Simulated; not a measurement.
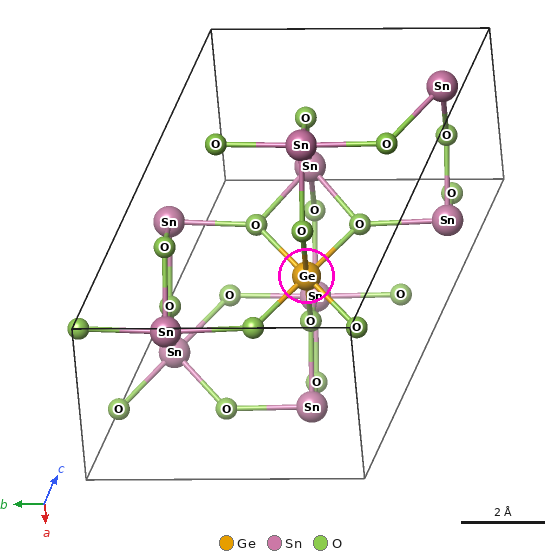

The image is a ball-and-stick drawing of a crystal, viewed from a general direction. Atoms at the boundary of the supercell (the box) are drawn once for each face, edge or corner they touch. The host is SnO$_{2}$, in a cell of 24 sites, and the cell is neutral. A ring marks the defect's site.

Spot the defect.

Answer. Germanium on a tin site (a substitutional impurity). It is bonded to six O in a distorted octahedral arrangement at about 1.9 to 2.0 Å.

The atoms were relaxed in the host's cell with the program, DFT PBEsol, scalar-relativistic, plane waves, PAW.

Time and hardware: the PBEsol relaxation behind this (24 atoms in its input) took 16 s on 8 threads of Arm Neoverse V2, with a peak memory of 1.6 GiB. The machine was shared with other jobs. The program was a development build.
